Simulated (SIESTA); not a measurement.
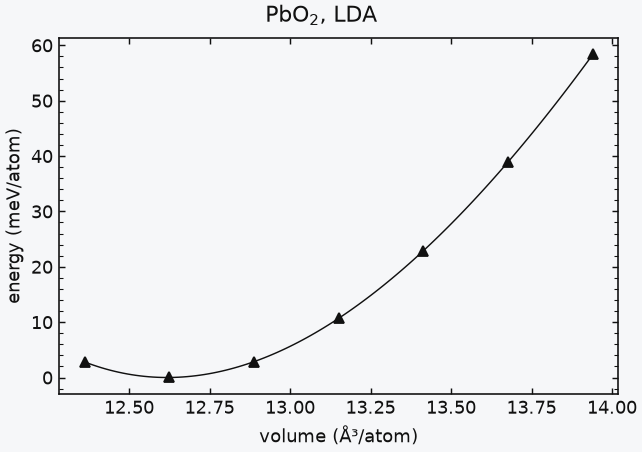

The figure shows the energy against volume for PbO₂, space group Fm-3m (No. 225).

Starting cell:
```xyz
3
Lattice="0.0000 2.7020 2.7020 2.7020 0.0000 2.7020 2.7020 2.7020 0.0000" Properties=species:S:1:pos:R:3 pbc="T T T"
Pb    0.0000    0.0000    0.0000
O     4.0530    4.0530    4.0530
O     1.3510    1.3510    1.3510
```

Method: DFT in numerical atomic orbitals with pseudopotentials, no spin polarisation; energies at scaled volumes of the given cell, shape and fractions fixed, counted from the fit's minimum, third-order Birch-Murnaghan fit (SIESTA 5.4.2). Level: LDA.

- k mesh: 9×9×9
- occupations: Fermi–Dirac
- smearing width: 0.05 eV
- potentials: PseudoDojo 0.4 standard, converted to PSML, two zetas on semicore shells
- program settings: basis DZP, mesh cutoff 800 Ry

What equilibrium volume and bulk modulus follow from the curve?

A third-order Birch–Murnaghan fit gives V0 = 12.62 Å³/atom, B0 = 166 GPa and B′ = 5.2.

Keep in mind: mulliken charges mean little with such far-reaching orbitals; spin-orbit coupling left out, heavy elements.

The computed values:

```json
{"volume (Å³/atom)": "12.36", "energy (meV/atom)": "2.79"}
{"volume (Å³/atom)": "12.62", "energy (meV/atom)": "0.01"}
{"volume (Å³/atom)": "12.89", "energy (meV/atom)": "2.86"}
{"volume (Å³/atom)": "13.15", "energy (meV/atom)": "10.68"}
{"volume (Å³/atom)": "13.41", "energy (meV/atom)": "22.94"}
{"volume (Å³/atom)": "13.68", "energy (meV/atom)": "38.93"}
{"volume (Å³/atom)": "13.94", "energy (meV/atom)": "58.35"}
```

Time and hardware: a run of the LDA equation of state behind this (3 atoms in its input) took 6.8 min of wall time on one thread of Arm Neoverse V1. The host was shared with other jobs, which can slow a run.
